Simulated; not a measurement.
System: TiRh3, space group Pm-3m, 4 atoms in the cell.

```
Ti Rh
1.0
     3.82597    0.00000    0.00000
     0.00000    3.82597    0.00000
     0.00000    0.00000    3.82597
Ti Rh
1 3
Direct
  0.00000 0.00000 0.00000
  0.50000 0.50000 0.00000
  0.50000 0.00000 0.50000
  0.00000 0.50000 0.50000
```

Computed with an electronic-structure code: DFT, r2SCAN, all-electron LAPW, scalar-relativistic, no spin polarisation, 10×10×10 k mesh, Fermi-Dirac smearing of 0.05 eV.

What does the calculation give for the electronic structure? The path is Γ–X–M–Γ–R–X–R–M.

A metal: 5 bands cross the Fermi level along this path. Bands cross the Fermi level on every line of the path. At M the nearest levels lie 0.73 eV below and 1.53 eV above the Fermi level.

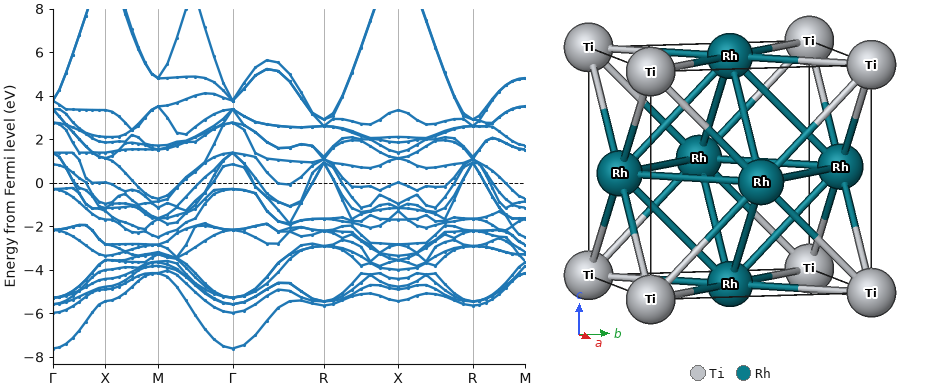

Band structure, beside the structure. Energies are counted from the Fermi level. The path runs straight from each named point to the next.

The run behind this (4 atoms in its input) took 91 s of wall time on one thread (processor not recorded). The program was a development build.
